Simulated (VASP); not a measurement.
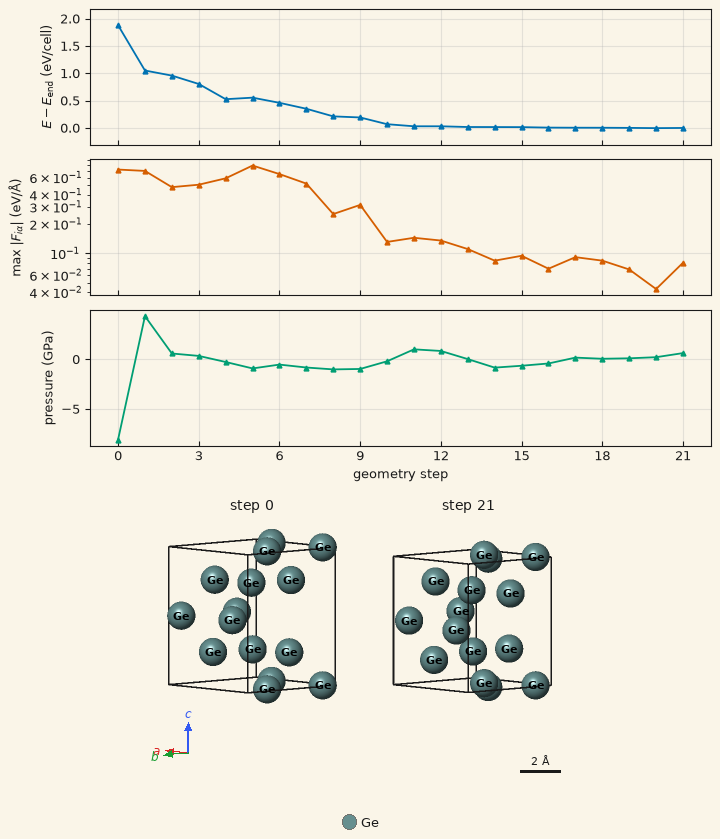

First and last geometry of a relaxation of crystalline Ge (set up in P4_32_12), with the history of the run. Style: spheres-only. Shown: the cell of the calculation, from a free direction.

The run lets cell and atoms move.

Level of theory: VASP 6.6.1, Kohn-Sham DFT of a periodic cell, RPBE with D3(BJ), VASP PAW PBE potentials, recommended.

The input:
```
SYSTEM = Ge
PREC = Accurate
ENCUT = 600
EDIFF = 1E-6
ISMEAR = -1
SIGMA = 0.05
LREAL = .FALSE.
LASPH = .TRUE.
NELM = 80
ALGO = Normal
ISIF = 3
LWAVE = .FALSE.
LCHARG = .FALSE.
GGA = RP
IVDW = 12
IBRION = 2
NSW = 40
EDIFFG = -0.005
```

Launched with:
```bash
cat potpaw_PBE.64/Ge_d/POTCAR > POTCAR
mpirun -np 1 vasp_std > vasp.out
```

### What do the curves and the structures tell?

The run was cut off at its time limit before it had confirmed the relaxation, so the last structure need not be the relaxed one. Over 21 geometry steps the energy falls by 1.881 eV per cell of the calculation. Largest force component: 0.72 eV/Å at the start, 0.08 eV/Å at the end. Pressure: −8.08 GPa at the start and 0.62 GPa at the end. The largest moves relative to the cell, 0.33 Å, are those of Ge atoms. Cell: a = b 5.930 → 5.621 Å (−5.2 %), c 6.980 → 6.492 Å (−7.0 %). Volume −16.4 %. Among the contacts that change: Ge–Ge 2.551 → 2.417 Å, Ge–Ge 2.469 → 2.445 Å, Ge–Ge 2.439 → 2.423 Å. Bond angles that change, for instance: Ge–Ge–Ge 99.8° → 115.2°, Ge–Ge–Ge 131.8° → 117.2°, Ge–Ge–Ge 135.0° → 145.3°. The space group stays P4_32_12 (No. 96). The volume changes by over a tenth within one run on a fixed set of plane waves, so the end point should be relaxed again from the new cell.

Cost: the RPBE+D3(BJ) cell relaxation behind this (12 atoms in its input) was stopped at its time limit after 69 min of wall time on one MPI rank of Intel Xeon 6975P-C (Granite Rapids). The host was shared, so the time is rough.
